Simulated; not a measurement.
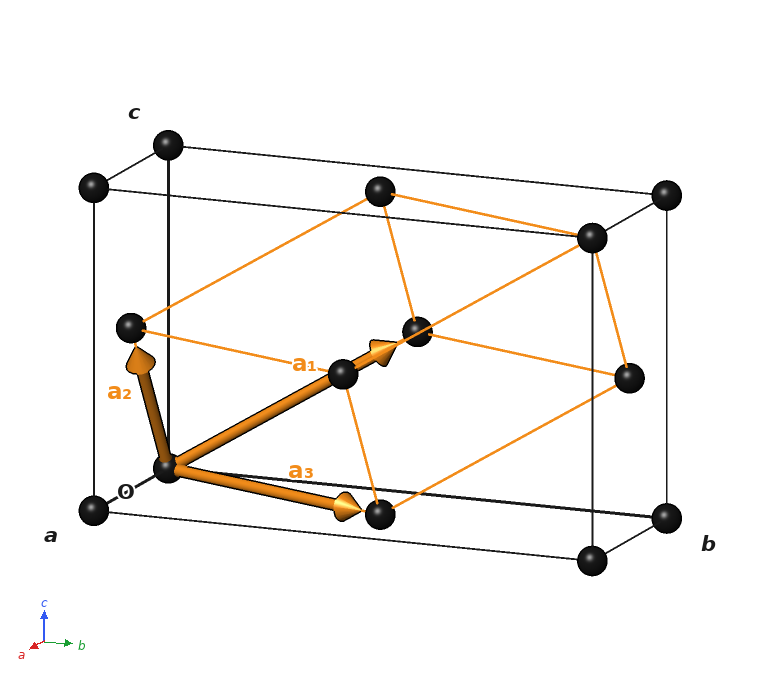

The conventional cell (thin) and a primitive cell (coloured, vectors a₁, a₂, a₃), with the lattice points alone. Crystal: BN, the end point of a relaxation at fixed volume with DFT PBE+D3(BJ), scalar-relativistic, plane waves, PAW. Symmetry computed with spglib at a tolerance of 0.002 Å; standard conventional cell.

a = 2.510 Å, b = 7.061 Å, c = 4.345 Å, α = 90.00°, β = 90.00°, γ = 90.00°.

### What is the centring, and how are the primitive vectors built?

F, face-centred orthorhombic, with lattice points at (0, 0, 0), (1/2, 1/2, 0), (1/2, 0, 1/2), (0, 1/2, 1/2). a₁ = 1/2 b + 1/2 c; a₂ = 1/2 a + 1/2 c; a₃ = 1/2 a + 1/2 b.

### Give the primitive cell's size and content.

Edges 4.145, 2.509, 3.747 Å; angles 80.35°, 36.63°, 63.02°; volume 19.25 Å³, 1/4 of the conventional cell; 2 of its 8 atoms.

The PBE+D3(BJ) fixed-volume relaxation behind this (2 atoms in its input) took 19 s of wall time on one thread of Intel Xeon 6975P-C (Granite Rapids). The host was shared, and the program was a development build.
